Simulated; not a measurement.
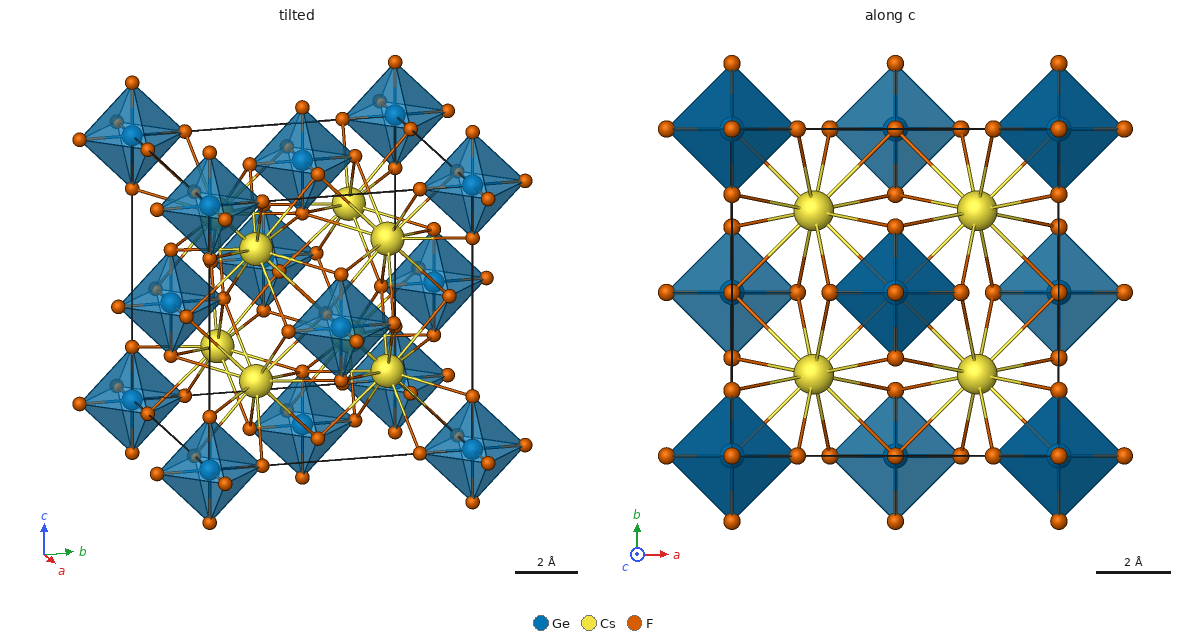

This polyhedral model is shown slightly off an axis and along the c axis. The outline marks the conventional unit cell. Some neighbours outside the box are added.

The material is Cs2GeF6. It belongs to space group Fm-3m (No. 225) and has a face-centred cubic lattice. There are 36 atoms in the cell: 8 Cs, 4 Ge, 24 F. The polyhedra are GeF6 octahedra; they share no atoms with one another. The coordination shell of Ge holds six F in an octahedral arrangement at about 1.8 Å. Each Cs atom is coordinated by twelve F at about 3.2 Å. F bonds to four Cs and one Ge in a distorted square pyramidal arrangement (about 3.2 Å to Cs, 1.8 Å to Ge). With all bonds counted the structure is a three-dimensional framework. Leaving out the bonds to Cs, what remains is separate GeF6 groups.

What is drawn is a structure as deposited in the Crystallography Open Database, scaled to 97.4 % of the listed volume; it hasn't been relaxed. It was run through an electronic-structure code as a DFT input.

At this level of theory the cell isn't at rest (force components up to 0.6 eV/Å), so its distances can differ from those at equilibrium, the more so the softer the solid.

Run time: the run behind this (9 atoms in its input) took 88 s of wall time on one thread (processor not recorded). The program was a development build.
